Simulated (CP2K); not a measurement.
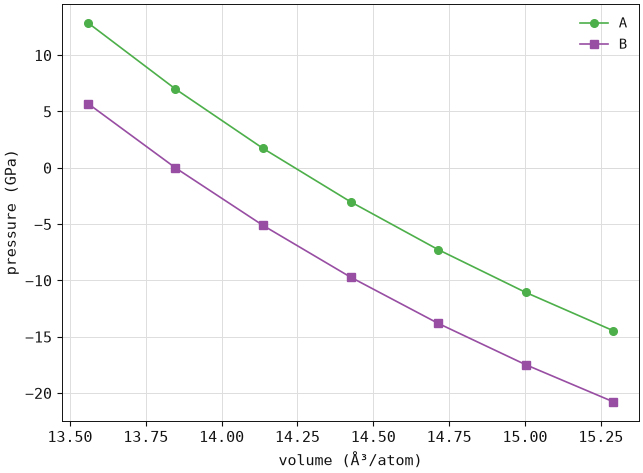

The picture above shows the pressure against volume, with one curve for each functional, for TiRu (space group Pm-3m). The labels are replaced by letters. In alphabetical order the cases are: LDA; PBEsol.

Calculation (CP2K 2026.2): DFT in Gaussian orbitals with a plane-wave density, no spin polarisation; energies at scaled volumes of the given cell, shape and fractions fixed, counted from the fit's minimum, third-order Birch-Murnaghan fit. All runs: no spin polarisation.

```tsv
setting	value
k mesh	9×9×9
occupations	Fermi–Dirac
density cutoff	6123 eV
```

> Which letter stands for which functional?

A: PBEsol; B: LDA.

Cost: of two timed runs behind this (inputs of 2 atoms), the shorter took 10 min of wall time and the longer 13 min, on one thread of Intel Xeon Platinum 8375C (Ice Lake). The hosts were shared with other jobs, which can slow a run.
